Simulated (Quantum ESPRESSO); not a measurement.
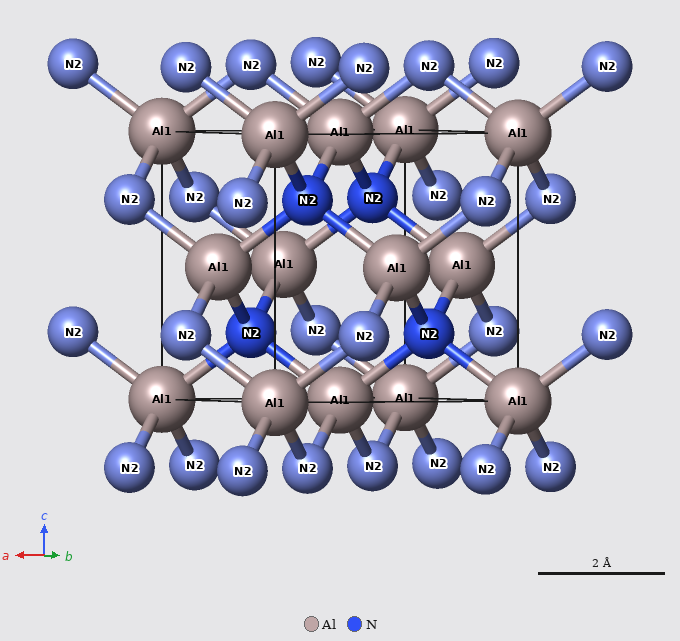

The input geometry (ball-and-stick view of the cell 4 times as large as that of the calculation, set on its symmetry axes, seen at an oblique angle; neighbours outside the cell are drawn fainter; atoms are numbered from 1 in the order of the input). An atom can appear more than once, as a periodic image. Near neighbours in the periodic cell (some may lie outside the picture): Al has 4 N at 1.85 Å; N has 4 Al at 1.85 Å.

**AlN: single-point calculation**

The run: single-point calculation of AlN (F-43m, 2 atoms in the cell). Method and program: Kohn-Sham DFT of a periodic cell, r2SCAN, SG15 PBE 1.2, no spin polarisation (Quantum ESPRESSO 7.5).

The structure derives from a Materials Project entry. The volume is scaled by 0.94.

## What the program printed
```
This program is part of the open-source Quantum ESPRESSO suite
     for quantum simulation of materials; please cite
         "P. Giannozzi et al., J. Phys.:Condens. Matter 21 395502 (2009);
         "P. Giannozzi et al., J. Phys.:Condens. Matter 29 465901 (2017);
         "P. Giannozzi et al., J. Chem. Phys. 152 154105 (2020);
          URL
     in publications or presentations arising from this work. More details at

     IMPORTANT: XC functional enforced from input :
     Exchange-correlation= R2SCAN
                           (   0   0   0   0   0 497 498)
     Any further DFT definition will be discarded
     Please, verify this is what you really want

     K-points division:     npool     =       4
     Subspace diagonalization in iterative solution of the eigenvalue problem:
     a serial algorithm will be used

     G-vector sticks info
     --------------------
     sticks:   dense  smooth     PW     G-vecs:    dense   smooth      PW
     Sum         793     793    253                14649    14649    2637

     Using Slab Decomposition

     bravais-lattice index     =            0
     lattice parameter (alat)  =       5.7175  a.u.
     unit-cell volume          =     132.1626 (a.u.)^3
     number of atoms/cell      =            2
     number of atomic types    =            2
     number of electrons       =        16.00
     number of Kohn-Sham states=           14
     kinetic-energy cutoff     =      88.0000  Ry
     charge density cutoff     =     352.0000  Ry
     scf convergence threshold =      1.0E-08
     mixing beta               =       0.5000
     number of iterations used =            8  plain     mixing
     Exchange-correlation= R2SCAN
                           (   0   0   0   0   0 497 498)

     celldm(1)=   5.717522  celldm(2)=   0.000000  celldm(3)=   0.000000
     celldm(4)=   0.000000  celldm(5)=   0.000000  celldm(6)=   0.000000

     crystal axes: (cart. coord. in units of alat)
               a(1) = (   0.000000   0.707107   0.707107 )
               a(2) = (   0.707107   0.000000   0.707107 )
               a(3) = (   0.707107   0.707107   0.000000 )

     reciprocal axes: (cart. coord. in units 2 pi/alat)
               b(1) = ( -0.707107  0.707107  0.707107 )
               b(2) = (  0.707107 -0.707107  0.707107 )
               b(3) = (  0.707107  0.707107 -0.707107 )

     PseudoPot. # 1 for Al read from file:
     Al_ONCV_PBE-1.2.upf
     Pseudo is Norm-conserving, Zval = 11.0
     Generated using ONCVPSP code by D. R. Hamann
     Using radial grid of  602 points,  4 beta functions with:
                l(1) =   0
                l(2) =   0
                l(3) =   1
                l(4) =   1

     PseudoPot. # 2 for N  read from file:
     N_ONCV_PBE-1.2.upf
     Pseudo is Norm-conserving, Zval =  5.0
     Generated using ONCVPSP code by D. R. Hamann
     Using radial grid of  602 points,  4 beta functions with:
                l(1) =   0
                l(2) =   0
                l(3) =   1
                l(4) =   1

     atomic species   valence    mass     pseudopotential
     Al               11.00    26.98150     Al( 1.00)
     N                 5.00    14.00700     N ( 1.00)

     No symmetry found

   Cartesian axes

     site n.     atom                  positions (alat units)
         1        Al     tau(   1) = (   0.0000000   0.0000000   0.0000000  )
         2        N      tau(   2) = (   0.3535534   0.3535534   0.3535534  )

     number of k points=   260  Fermi-Dirac smearing, width (Ry)=  0.0037

     Number of k-points >= 100: set verbosity='high' to print them.

     Dense  grid:    14649 G-vectors     FFT dimensions: (  36,  36,  36)

     WARNING: libxc functional with ID  497 depends
      on external parameters: check the user_guide of
      QE if you need to modify them or to check their
      default values.

     WARNING: libxc functional with ID  498 depends
      on external parameters: check the user_guide of
      QE if you need to modify them or to check their
      default values.

     Initial potential from superposition of free atoms

     starting charge      15.9159, renormalised to      16.0000
     Starting wfcs are random

     Self-consistent Calculation

     iteration #  1     ecut=    88.00 Ry     beta= 0.50
     Davidson diagonalization with overlap
     ethr =  1.00E-02,  avg # of iterations =  8.1

     total energy              =    -158.45570804 Ry
     estimated scf accuracy    <      40.44261690 Ry

     iteration #  2     ecut=    88.00 Ry     beta= 0.50
     Davidson diagonalization with overlap
     ethr =  1.00E-02,  avg # of iterations =  1.0

     total energy              =    -158.60277743 Ry
     estimated scf accuracy    <       7.79495590 Ry

     iteration #  3     ecut=    88.00 Ry     beta= 0.50
     Davidson diagonalization with overlap
     ethr =  1.00E-02,  avg # of iterations =  1.0

     total energy              =    -158.61122178 Ry
     estimated scf accuracy    <       0.28430175 Ry

     iteration #  4     ecut=    88.00 Ry     beta= 0.50
     Davidson diagonalization with overlap
     ethr =  1.78E-03,  avg # of iterations =  1.0

     total energy              =    -158.61307148 Ry
     estimated scf accuracy    <       0.00132490 Ry

     iteration #  5     ecut=    88.00 Ry     beta= 0.50
     Davidson diagonalization with overlap
     ethr =  8.28E-06,  avg # of iterations =  3.6

     total energy              =    -158.61312097 Ry
     estimated scf accuracy    <       0.00004862 Ry

     iteration #  6     ecut=    88.00 Ry     beta= 0.50
     Davidson diagonalization with overlap
     ethr =  3.04E-07,  avg # of iterations =  2.2

     total energy              =    -158.61312507 Ry
     estimated scf accuracy    <       0.00002339 Ry

     iteration #  7     ecut=    88.00 Ry     beta= 0.50
     Davidson diagonalization with overlap
     ethr =  1.46E-07,  avg # of iterations =  1.0

     total energy              =    -158.61312535 Ry
     estimated scf accuracy    <       0.00000371 Ry

     iteration #  8     ecut=    88.00 Ry     beta= 0.50
     Davidson diagonalization with overlap
     ethr =  2.32E-08,  avg # of iterations =  1.0

     total energy              =    -158.61312536 Ry
     estimated scf accuracy    <       0.00000006 Ry

     iteration #  9     ecut=    88.00 Ry     beta= 0.50
     Davidson diagonalization with overlap
     ethr =  3.83E-10,  avg # of iterations =  1.0

     End of self-consistent calculation

     Number of k-points >= 100: set verbosity='high' to print the bands.

     the Fermi energy is    12.3121 ev

!    total energy              =    -158.61312536 Ry
     estimated scf accuracy    <          4.2E-09 Ry
     smearing contrib. (-TS)   =      -0.00000000 Ry
     internal energy E=F+TS    =    -158.61312536 Ry

     The total energy is F=E-TS. E is the sum of the following terms:
     one-electron contribution =     -81.86128746 Ry
     hartree contribution      =      38.14749296 Ry
     xc contribution           =     -21.20382757 Ry
     ewald contribution        =     -93.69550329 Ry

     convergence has been achieved in   9 iterations

     Computing stress (Cartesian axis) and pressure

          total   stress  (Ry/bohr**3)                   (kbar)     P=      162.00
   0.00110129   0.00000000  -0.00000000          162.00        0.00       -0.00
   0.00000000   0.00110128  -0.00000000            0.00      162.00       -0.00
  -0.00000000  -0.00000000   0.00110128           -0.00       -0.00      162.00

=------------------------------------------------------------------------------=
   JOB DONE.
=------------------------------------------------------------------------------=
```

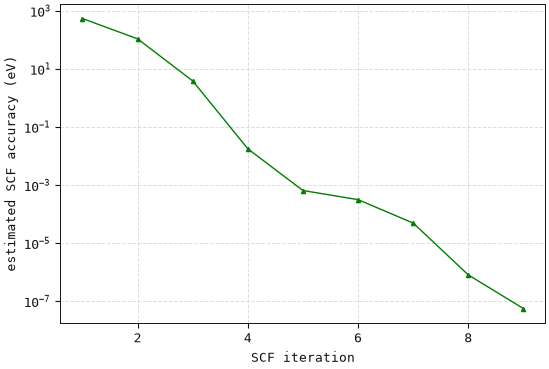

Convergence of the self-consistent field: estimated SCF accuracy against the iteration. The field takes 9 iterations in all.

The run was set up as follows.

## The input
```
&CONTROL
  calculation = 'scf'
  prefix = 'pwscf'
  outdir = './tmp'
  pseudo_dir = './pseudo'
  tstress = .true.
  disk_io = 'nowf'
/
&SYSTEM
  ibrav = 0
  nat = 2
  ntyp = 2
  ecutwfc = 88
  nbnd = 14
  input_dft = 'r2scan'
  occupations = 'smearing'
  smearing = 'fd'
  degauss = 0.00367493
  nosym = .true.
  nr1 = 36
  nr2 = 36
  nr3 = 36
/
&ELECTRONS
  conv_thr = 1d-08
  electron_maxstep = 120
  mixing_beta = 0.5
/
ATOMIC_SPECIES
Al    26.9815 Al_ONCV_PBE-1.2.upf
N     14.0070 N_ONCV_PBE-1.2.upf
CELL_PARAMETERS angstrom
   0.0000000000    2.1394097525    2.1394097525
   2.1394097525    0.0000000000    2.1394097525
   2.1394097525    2.1394097525    0.0000000000
ATOMIC_POSITIONS crystal
Al     0.0000000000    0.0000000000    0.0000000000
N      0.2500000000    0.2500000000    0.2500000000
K_POINTS automatic
8 8 8 0 0 0
```

Run as:
```bash
OMP_NUM_THREADS=1 mpirun -n 4 pw.x -nk 4 -in pw.in > pw.out
```

## Key numbers

```tsv
quantity	value
outcome	converged
space group (tolerance 0.01 Å)	F-43m (216)
electrons treated	16
free energy	−2158.0415 eV
Fermi energy	12.312 eV
gap on the k-point mesh	3.96 eV
pressure	16.20 GPa
hardware	4 threads of Arm Neoverse V2, 24 GiB of memory available, shared host
wall time	82 s (CPU time 5.4 min)
peak memory	0.36 GiB
```

## Notes

Further notes kept with the run: potentials made for another functional. Points of doubt noted for this run: potentials made for another functional. The cell is under a pressure of 16.2 GPa at this level, so it is not at its volume of zero pressure.
